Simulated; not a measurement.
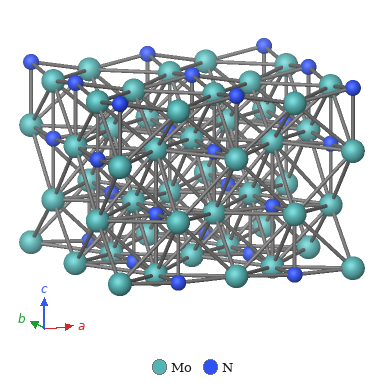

System: O on a slab of content Mo₂N. The picture shows the clean slab (repeated in the plane, vacuum cut away).

Starting cell:
```yaml
crystal:
  lattice:
    - [4.25340, 0.00000, 0.00000]
    - [0.00000, 4.25340, 0.00000]
    - [0.00000, 0.00000, 23.19360]
  atoms:
    - { symbol: Mo, position: [0.50000, 0.50000, 0.36648] }
    - { symbol: N, position: [0.50000, 0.00000, 0.37018] }
    - { symbol: Mo, position: [0.00000, 0.00000, 0.37388] }
    - { symbol: Mo, position: [0.00000, 0.50000, 0.45303] }
    - { symbol: N, position: [0.50000, 0.50000, 0.45673] }
    - { symbol: Mo, position: [0.50000, 0.00000, 0.46042] }
    - { symbol: Mo, position: [0.00000, 0.00000, 0.54896] }
    - { symbol: N, position: [0.00000, 0.50000, 0.54445] }
    - { symbol: Mo, position: [0.50000, 0.50000, 0.55368] }
    - { symbol: Mo, position: [0.50000, 0.00000, 0.62628] }
    - { symbol: N, position: [0.00000, 0.00000, 0.64348] }
    - { symbol: Mo, position: [0.00000, 0.50000, 0.63067] }
```

Calculation: adsorption at several starting sites on a slab cut from the named crystal, one adsorbate a surface cell, the lower planes held, the adsorption energy counts from the clean slab and the free, spin-polarised adsorbate, negative where bound, plane waves with PAW datasets, Γ-centred k mesh. Level: PBE, no spin polarisation.

crystal formula Mo2N; crystal space group number 141; Miller index h 0; Miller index k 0; Miller index l 1; top plane Mo2N; bottom plane Mo2N; planes 4; surface cell (1, 1); slab thickness as cut 6.19 Å; vacuum 17 Å; surface area 18.09 Å²; wave cutoff 420 eV; k mesh 7×7×1; occupations Gaussian; smearing width 0.1 eV; boundary dipole corrected; adsorbate O.

Sites are named by a rule of distances and placed in fractions of the cell vectors a and b; the slab's top layers relax too; key: 1 = top site at (0.00, 0.00); 2 = hollow site at (0.25, 0.25).

Describe the result: the adsorption energy of each starting site.

The adsorbate slid sideways from no. 2 (by 0.7 Å). Among these starts the lowest is no. 2, at −5.852 eV; no. 1 is 3.223 eV higher.

```
starting site  adsorption energy (eV)  height over highest slab atom (Å)  lateral move (Å)  dipole change (e Å)
        no. 1                  -2.629                              1.333              0.00               -0.225
        no. 2                  -5.852                              1.155              0.72               -0.162
```

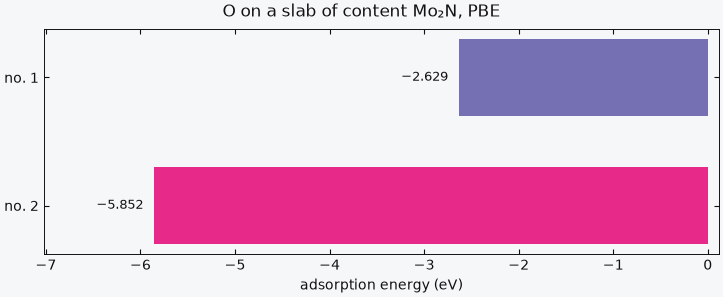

Keep in mind: no spin polarisation, a magnetic state may lie lower; xc potential rough in thin density.

Run times: 3 timed runs behind this (PBE relaxation; inputs of 12 to 13 atoms) took 3.1 to 9.7 min of wall time each, on 2 threads of AMD EPYC 7B13 (Zen 3) or Arm Neoverse V1. Launch command: `dft run input.yaml --threads 2 --pin off --max-ram 5120MiB --backend cpu --events-out ev --progress --plain --runs-dir out`. The hosts were shared, so the times are rough. The program was a development build.
